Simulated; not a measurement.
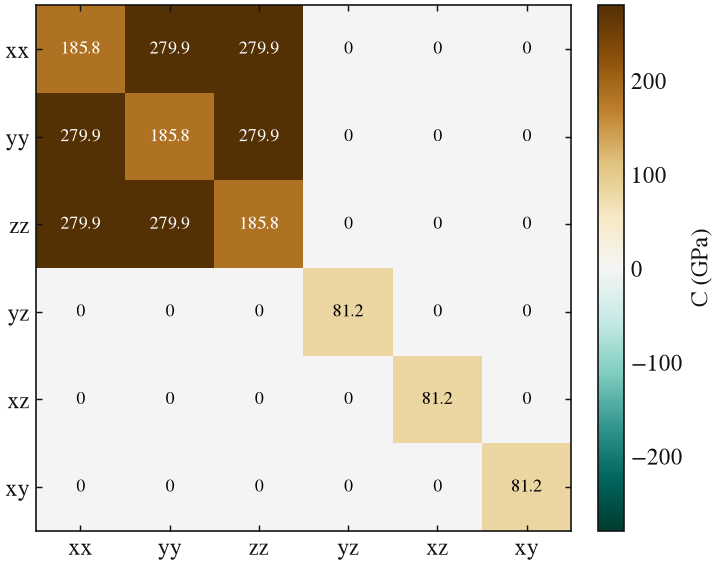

Method: elastic stress-strain coefficients at zero temperature from small strains of the given cell, Voigt order xx yy zz yz xz xy, Cartesian axes of the cell vectors; plane waves with PAW datasets, Γ-centred k mesh. Level: PBE, no spin polarisation.

- wave cutoff: 420 eV
- k mesh: 14×14×14
- occupations: Fermi–Dirac
- smearing width: 0.15 eV
- ions: relaxed
- strain amplitude: 0.005

Structure:
```yaml
crystal:
  lattice:
    - [3.17605, 0.00000, 0.00000]
    - [0.00000, 3.17605, 0.00000]
    - [0.00000, 0.00000, 3.17605]
  atoms:
    - { symbol: Ta, position: [0.50000, 0.50000, 0.50000] }
    - { symbol: Ru, position: [0.00000, 0.00000, 0.00000] }
```

Stiffness matrix in Voigt order for TaRu, space group Pm-3m (No. 221).

Its least eigenvalue is negative (−94.1 GPa), so the crystal is mechanically unstable: C11 is less than C12.

Limits of the calculation: metal sensitive to the k mesh.

Input file:
```
crystal:
  lattice:
    - [3.1760466111, 0.0, 0.0]
    - [0.0, 3.1760466111, 0.0]
    - [0.0, 0.0, 3.1760466111]
  atoms:
    - { symbol: Ta, position: [0.5, 0.5, 0.5] }
    - { symbol: Ru, position: [0.0, 0.0, 0.0] }
basis:
  ecutwfc: 420
kpoints:
  mp_grid: { grid: [14, 14, 14] }
hamiltonian:
  xc: pbe
scf:
  occupations: { method: fermi_dirac, width: 0.15 }
output:
  forces: true
  stress: true
  eigenvalues: true
elastic:
  mode: relaxed_ion
  amplitude: 0.005
```

Command:
```bash
dft run input.yaml --threads 1 --pin off --max-ram 3072MiB --backend cpu --events-out ev --progress --plain --runs-dir out
```

Time and hardware: a run of the PBE elastic-constant calculation behind this (2 atoms in its input) took 4.1 min of wall time on one thread of Intel Xeon at 2.5 GHz (Skylake/Cascade Lake), with a peak memory of 0.58 GiB. The host was shared, and the program was a development build.
